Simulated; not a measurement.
System: vacancy (removed Zn) in ZnS.

The given structure:
```
CELL_PARAMETERS angstrom
3.84410 0.00000 0.00000
-1.92200 3.32910 0.00000
0.00000 0.00000 6.30460
ATOMIC_POSITIONS crystal
Zn 0.33333 0.66667 0.00030
Zn 0.66667 0.33333 0.50030
S 0.33333 0.66667 0.37470
S 0.66667 0.33333 0.87470
```

Calculation: charge states of a point defect in a periodic supercell, each relaxed, energies over the elements' standard states with the Fermi level at the host's valence band top, point-charge and potential alignment terms added, no band filling term, levels over that top; plane waves with PAW datasets; energies extrapolated to zero smearing. Level: PBE, allowed.

- host atoms in supercell: 48
- wave cutoff: 420 eV
- k mesh: 2×2×2
- occupations: Gaussian
- smearing width: 0.01 eV
- k shift: (0, 0, 0) (mesh steps)
- start displacement: 0 Å
- defect kind: vacancy
- removed element: Zn
- defect place: (0.3333, 0.6667, 0.0003) (fraction of the host cell vector)
- host gap: 2.081 eV
- static dielectric xx yy zz: (9, 9, 9.61)

What does the calculation give for the formation energy of each charge state against the Fermi level?

The stable charge changes at 0.18 eV (0/−1) and 0.62 eV (−1/−2) above the valence band top. The lowest state is 0 at the valence band top, −2 at mid-gap and −2 at the conduction band bottom, 2.08 eV higher. With the Fermi level at mid-gap the formation energy is 2.8 eV against the elements' standard states.

| charge | formation energy with the Fermi level at the valence band top (eV) |
| --- | --- |
| 0 | 4.13 |
| −1 | 4.31 |
| −2 | 4.93 |

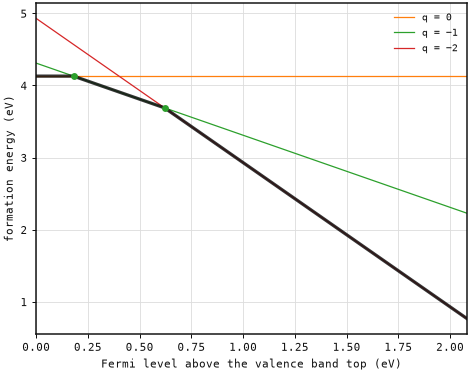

The thick line follows the lowest charge state; the axis spans the host's computed gap.

Limits of the calculation: charged cell in a neutralising background; coarse k mesh; fractional moment from partly filled bands; narrow smearing for a metal; small supercell; starting moments lost; symmetry that the supercell leaves at the site kept.

Wall time of the runs: PBE single point (48 atoms), 28 s; PBE relaxation (3 runs, 47 atoms), 4.1 to 5.8 min each. They ran on 4 threads of Arm Neoverse V1. Launch command: `dft run input.yaml --threads 4 --pin off --max-ram 8192MiB --backend cpu --events-out ev --progress --plain --runs-dir out`. Each time covers all that its run computed. The machines were shared, and the program was a development build.
